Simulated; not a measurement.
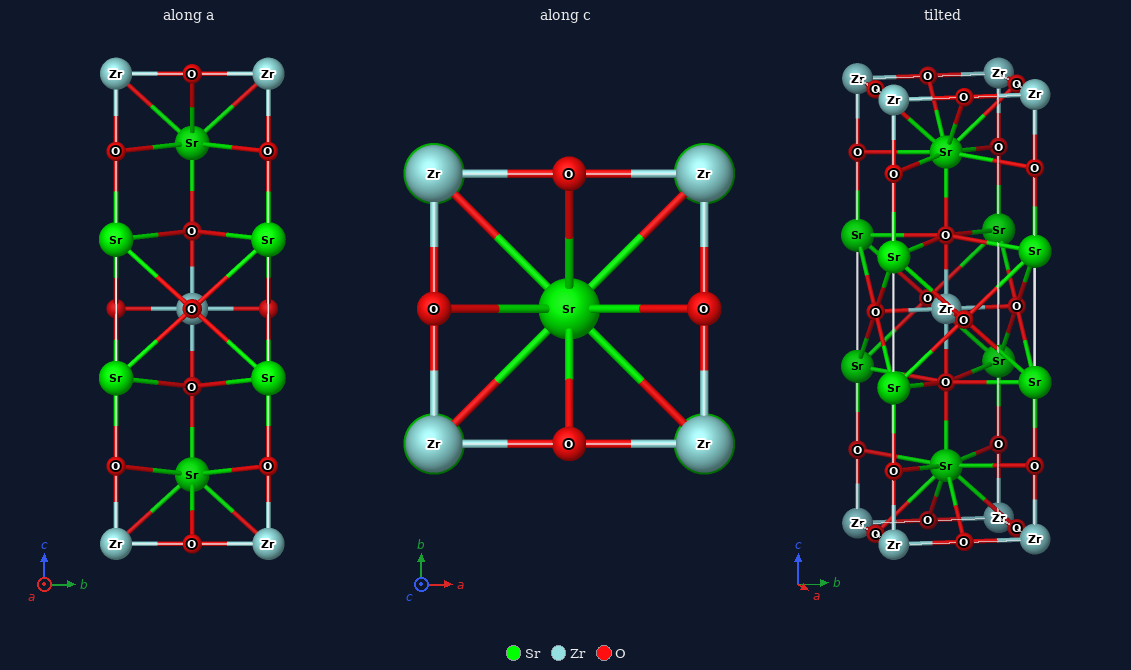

Shown here is a ball-and-stick view of the crystal, taken along the a axis, along the c axis and slightly off an axis. Lines trace the edges of the conventional unit cell.

Pairs joined by sticks: O–Sr up to 3.28 Å, O–Zr up to 2.64 Å (cut-off distances).

Q: What is the chemical formula?

A: Sr$_{2}$ZrO$_{4}$. The cell holds 4 Sr, 2 Zr, 8 O, counting shared atoms by their share.

Q: What is the name of this structure type?

A: K₂NiF₄ type.

Q: What surrounds each Zr atom?

A: Each Zr has six O in an octahedral arrangement.

The structure was taken from a structure listed in the Materials Project. Earlier steps of the study, as a rule a relaxation of our own, may have changed the cell and positions, so they can lie some per cent off the listed ones. It was run through an electronic-structure code as a DFT input.

Cost: a run of the r2SCAN single point behind this (7 atoms in its input) needed 3.3 min (wall time) on one thread of Arm Neoverse V1, with a peak memory of 1 GiB. The host was shared with other jobs. The program was a development build.
